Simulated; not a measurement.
# Single-point calculation, with input and output: MoTe$_{2}$ (part 1 of 2)

System: MoTe$_{2}$ (P6₃/mmc, 24 atoms in the cell).
Method: DFT PBE, scalar-relativistic, plane waves, PAW, no spin polarisation.

The structure derives from a Materials Project entry. It belongs to a series of runs on one base structure; here: the perfect crystal in a cell of 24 atoms. Figures and captions count atoms from 1; the log counts them from 0 in places.

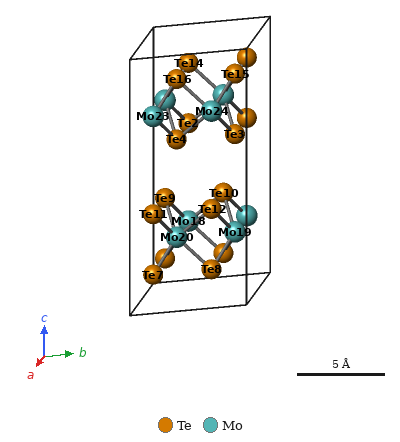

Fig. 1: The input geometry (ball-and-stick view of the cell of the calculation, seen slightly off an axis; atoms are numbered from 1 in the order of the input). An atom can appear more than once, as a periodic image. Near neighbours in the periodic cell (some may lie outside the picture): Te has 3 Mo at 2.74 Å; Mo has 6 Te at 2.74 Å.

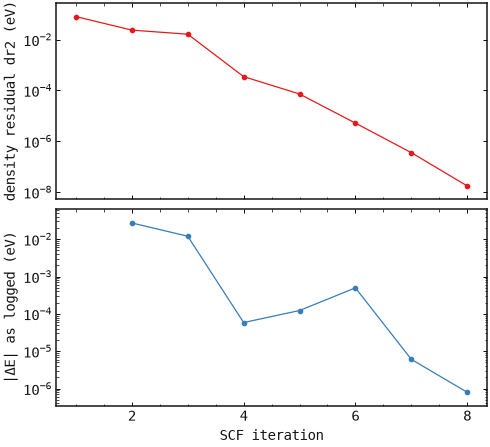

Fig. 2: Convergence of the self-consistent field: density residual dr2 and size of the energy change against the SCF iteration. The residual falls at every step.

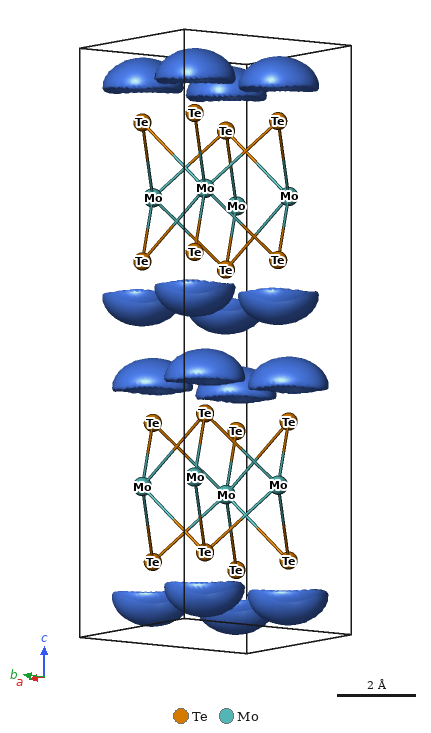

Fig. 3: Isosurface of the ELF at 0.7 (blue), seen at an oblique angle. Core shells and regions of very low density are left out. Sticks mark near contacts. The outline is the calculation cell. Along the contacts the grid gives the following. Te–Mo (2.74 Å): the ELF is about 0.55 at the midpoint. The plotted fields are those of the smooth pseudo-waves, so they aren't physical inside the PAW spheres.

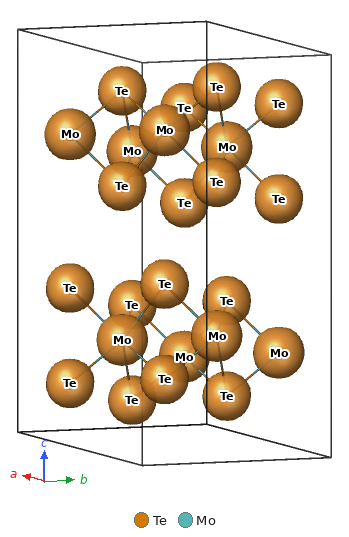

Fig. 4: Isosurface of the valence electron density at 0.8 e/Å³ (orange), seen at an oblique angle. Sticks mark near contacts. The outline is the calculation cell. At this value the density breaks into separate islands; it holds about 70 % of the electrons treated as valence (semicore included). It is pinched off along the Te–Mo (2.74 Å) contacts. On the grid the lowest density along these lines, outside the cores, is 0.44 e/Å³ (Te–Mo, 2.74 Å).

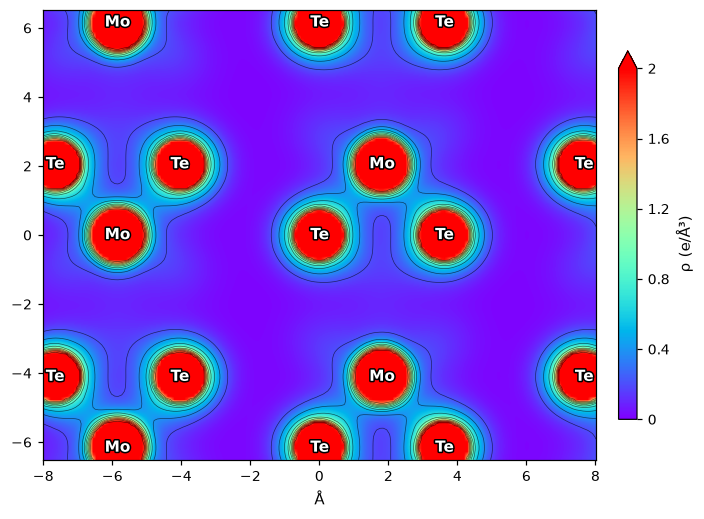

Fig. 5: Valence electron density on the (110) plane of the calculation cell. Te–Mo (2.74 Å): ρ is about 0.44 e/Å³ halfway. Away from the nuclei the density in this plane falls to 0.009 e/Å³ at its lowest.

The input and output of the run follow.

Input file
```yaml
crystal:
  lattice:
    - [-3.5566632816, -6.1603215093, 0.0]
    - [7.1133265633, 1.0e-10, 0.0]
    - [0.0, 0.0, 15.3316105713]
  atoms:
    - { symbol: Te, position: [0.1666666667, 0.8333333333, 0.6320701713] }
    - { symbol: Te, position: [0.1666666667, 0.3333333333, 0.6320701713] }
    - { symbol: Te, position: [0.6666666667, 0.8333333333, 0.6320701713] }
    - { symbol: Te, position: [0.6666666667, 0.3333333333, 0.6320701713] }
    - { symbol: Te, position: [0.3333333333, 0.1666666667, 0.1320701713] }
    - { symbol: Te, position: [0.3333333333, 0.6666666667, 0.1320701713] }
    - { symbol: Te, position: [0.8333333333, 0.1666666667, 0.1320701713] }
    - { symbol: Te, position: [0.8333333333, 0.6666666667, 0.1320701713] }
    - { symbol: Te, position: [0.3333333333, 0.1666666667, 0.3679298287] }
    - { symbol: Te, position: [0.3333333333, 0.6666666667, 0.3679298287] }
    - { symbol: Te, position: [0.8333333333, 0.1666666667, 0.3679298287] }
    - { symbol: Te, position: [0.8333333333, 0.6666666667, 0.3679298287] }
    - { symbol: Te, position: [0.1666666667, 0.8333333333, 0.8679298287] }
    - { symbol: Te, position: [0.1666666667, 0.3333333333, 0.8679298287] }
    - { symbol: Te, position: [0.6666666667, 0.8333333333, 0.8679298287] }
    - { symbol: Te, position: [0.6666666667, 0.3333333333, 0.8679298287] }
    - { symbol: Mo, position: [0.1666666667, 0.8333333333, 0.25] }
    - { symbol: Mo, position: [0.1666666667, 0.3333333333, 0.25] }
    - { symbol: Mo, position: [0.6666666667, 0.8333333333, 0.25] }
    - { symbol: Mo, position: [0.6666666667, 0.3333333333, 0.25] }
    - { symbol: Mo, position: [0.3333333333, 0.1666666667, 0.75] }
    - { symbol: Mo, position: [0.3333333333, 0.6666666667, 0.75] }
    - { symbol: Mo, position: [0.8333333333, 0.1666666667, 0.75] }
    - { symbol: Mo, position: [0.8333333333, 0.6666666667, 0.75] }
basis:
  ecutwfc: 420
  xc_grid: 2
kpoints:
  mp_grid: { grid: [2, 2, 2], shift: [0.0, 0.0, 0.0] }
hamiltonian:
  xc: pbe
scf:
  occupations: { method: gaussian, width: 0.01 }
output:
  forces: true
  stress: true
  eigenvalues: true
  write_density: true
  write_potential: true
  elf: true
  volumetric_format: npy
```

Launch command:
```bash
dft run input.yaml --threads 4 --pin off --max-ram 10240MiB --backend cpu --events-out ev --progress --plain --runs-dir out
```

Log
```
Engine: dft, x86_64-unknown-linux-gnu
Pseudopotentials: kind: paw
Pseudopotential: Te, paw, valence charge 16, recommended cutoff 420 eV (normal), Te.paw
Pseudopotential: Mo, paw, valence charge 14, recommended cutoff 420 eV (normal), Mo.paw
Functional definition: PBE
  parameter kappa = 0.804
  parameter beta = 0.06672455060314922
  exchange = pbe_x(kappa = kappa, mu = beta*pi^2/3)
  correlation = pbe_c(beta = beta)
Crystal: 24 atoms, lattice volume = 671.837 Å³
Basis set: ecut = 420 eV, 13065 PW (Γ), exchange–correlation on 96×96×216 points (8 copies of the dense FFT grid, shifted against one another)
Bands: 221, of which v1, the nominal top of the filled ones, is band 184 counted from 1 (183 counted from 0)
Symmetry: 96 space group operations
Space group: P63/mmc (ITA 194), of the structure as read, at distance tolerance 8.8e-5 Å
k-points: 4 of 8
Non-local potential: Te, projectors of the file, l = 0: 2, l = 1: 2, l = 2: 2, l = 3: 2
Non-local potential: Mo, projectors of the file, l = 0: 3, l = 1: 2, l = 2: 2, l = 3: 1
PAW form: soft (Blöchl's): semilocal exchange-correlation on the pseudo side does not see the compensation charge
PAW one-centre angular grid: Te, 590 points (default); XC on 64 Gauss nodes
PAW one-centre angular grid: Mo, 590 points (default); XC on 64 Gauss nodes
Initial density: superposition of atomic densities (neutral atoms: chi_scale 0, normalization atom), corrected by the library's trained network
Initial wavefunctions: pseudopotential atomic-orbital guess
Functional: x = pbe(κ = 0.804, μ = 0.2195149727645171), c = pbe(β = 0.06672455060314922)
SCF iter   1: F=—  HF=-151334.291289 eV  |F-HF|=—  |Δ(HF+E_count)|=         —  Δρ=4.30e-3  dr2=8.08e-2  ethr=1.77e-3  ⟨swp⟩=6.0  Hψ=3205  notcnv=0  defer=1
preconditioner: auto → Resta (q_TF=auto, 2.468 Å⁻¹)  ε∞=7.0  [insulator: Δε(μ)=1.325 eV  Ē_g=7.046 eV  σ=0.010 eV  W_gap=1.00  n_scr=174 (ndim 8)  ℏωp=17.2 eV  f_vac=0.113  D(μ)=0.00/eV (n_scr^D=0)  ε∞_Penn≈7.0]
SCF iter   2: F=—  HF=-151334.318479 eV  |F-HF|=—  |Δ(HF+E_count)|=   2.72e-2  Δρ=2.50e-3  dr2=2.37e-2  ethr=2.20e-5  ⟨swp⟩=2.5  Hψ=1341  notcnv=0  defer=114
SCF iter   3: F=—  HF=-151334.330504 eV  |F-HF|=—  |Δ(HF+E_count)|=   1.20e-2  Δρ=1.13e-3  dr2=1.64e-2  ethr=6.44e-6  ⟨swp⟩=2.0  Hψ=1089  notcnv=0  defer=114
SCF iter   4: F=—  HF=-151334.330563 eV  |F-HF|=—  |Δ(HF+E_count)|=   5.86e-5  Δρ=1.93e-4  dr2=3.51e-4  ethr=4.46e-6  ⟨swp⟩=2.0  Hψ=1022  notcnv=0  defer=114
SCF iter   5: F=—  HF=-151334.330686 eV  |F-HF|=—  |Δ(HF+E_count)|=   1.23e-4  Δρ=6.33e-5  dr2=7.25e-5  ethr=9.54e-8  ⟨swp⟩=2.0  Hψ=1056  notcnv=0  defer=114
SCF iter   6: F=—  HF=-151334.331184 eV  |F-HF|=—  |Δ(HF+E_count)|=   4.98e-4  Δρ=2.05e-5  dr2=5.19e-6  ethr=1.97e-8  ⟨swp⟩=2.0  Hψ=1044  notcnv=0  defer=114
SCF iter   7: F=—  HF=-151334.331190 eV  |F-HF|=—  |Δ(HF+E_count)|=   6.08e-6  Δρ=5.77e-6  dr2=3.57e-7  ethr=1.41e-9  ⟨swp⟩=2.0  Hψ=1058  notcnv=0  defer=114
SCF iter   8: F=-151334.331191 eV  HF=-151334.331191 eV  |F-HF|=5.32e-8  |Δ(HF+E_count)|=   7.96e-7  Δρ=1.44e-6  dr2=1.75e-8  ethr=2.72e-11  ⟨swp⟩=16.0  Hψ=6495  notcnv=0
SCF 1 converged in 8 iterations: F = -151334.331191 eV  dr2 = 1.75e-8
  greatest PAW one-centre occupation: 0.998 electrons in one spin orbital (limit 2), on the Mo atom at site 23 (counted from 0), in its partial waves of l = 0
SCF converged after 8 iterations
Free energy (F): -151334.331191 eV
Harris-Foulkes:  -151334.331191 eV  (|F-HF|=5.32e-8)
Internal energy: -151334.331191 eV  (E = F + TS)
E sigma→0 (E₀):  -151334.331191 eV
Fermi energy:    11.021716 eV
--- Per-component energies (eV) ---
  E_band       = -5245.090509
  E_kinetic    = 6421.453456
  E_local      = -37029.012529  (includes V_loc(G=0)·N_el)
  E_nonlocal   = -3811.534303
  E_hartree    = 19956.513662
  E_xc         = -3456.236407
  E_vxc        = -3498.204902  (∫ρ·V_xc dr)
  E_paw        = -100214.948118  (= ΣΔE_a)
  E_vpaw       = -7240.803652  (= ΣTr[D̂ρ^β])
  E_aug_tail   = -0.002708  (compensation charges beyond the density's cutoff)
  E_ewald      = -33200.564243
  E_smearing   = -0.000000  (= −TS)
  E_closure    = -0.000000  (closes the sum)
  Σ components = -151334.331191   (vs F -151334.331191, Δ=0.00e0)
--- Forces (eV/Å), atoms counted from 1 ---
  atom   1  Te    -0.00000000    -0.00000000    -0.00956238
  atom   2  Te    -0.00000000    -0.00000000    -0.00956238
  atom   3  Te    -0.00000000    -0.00000000    -0.00956238
  atom   4  Te    -0.00000000     0.00000000    -0.00956238
  atom   5  Te     0.00000000    -0.00000000    -0.00956238
  atom   6  Te     0.00000000     0.00000000    -0.00956238
  atom   7  Te     0.00000000     0.00000000    -0.00956238
  atom   8  Te     0.00000000     0.00000000    -0.00956238
  atom   9  Te     0.00000000     0.00000000     0.00956238
  atom  10  Te     0.00000000     0.00000000     0.00956238
  atom  11  Te     0.00000000     0.00000000     0.00956238
  atom  12  Te     0.00000000     0.00000000     0.00956238
  atom  13  Te    -0.00000000    -0.00000000     0.00956238
  atom  14  Te    -0.00000000    -0.00000000     0.00956238
  atom  15  Te    -0.00000000    -0.00000000     0.00956238
  atom  16  Te    -0.00000000    -0.00000000     0.00956238
  atom  17  Mo     0.00000000    -0.00000000     0.00000000
  atom  18  Mo     0.00000000    -0.00000000    -0.00000000
  atom  19  Mo     0.00000000    -0.00000000    -0.00000000
  atom  20  Mo     0.00000000    -0.00000000     0.00000000
  atom  21  Mo    -0.00000000     0.00000000    -0.00000000
  atom  22  Mo    -0.00000000     0.00000000     0.00000000
  atom  23  Mo    -0.00000000     0.00000000     0.00000000
  atom  24  Mo    -0.00000000     0.00000000     0.00000000
  max |Σ_I F_I| component: 3.69e-17 eV/Å
--- Stress (GPa, compression-positive) ---
       -0.156936      -0.000000       0.000000
       -0.000000      -0.156936       0.000000
        0.000000      -0.000000      -0.022535
  P = ⅓ Tr σ = -0.1121 GPa (-1.121 kbar)
--- Band table (eV) ---
```

Run time: a run of the PBE single point behind this (24 atoms in its input) took 11 s (wall time) on 4 threads of Intel Xeon Platinum 8259CL (Skylake/Cascade Lake), with a peak memory of 2.7 GiB. The host was shared with other jobs. The program was a development build.
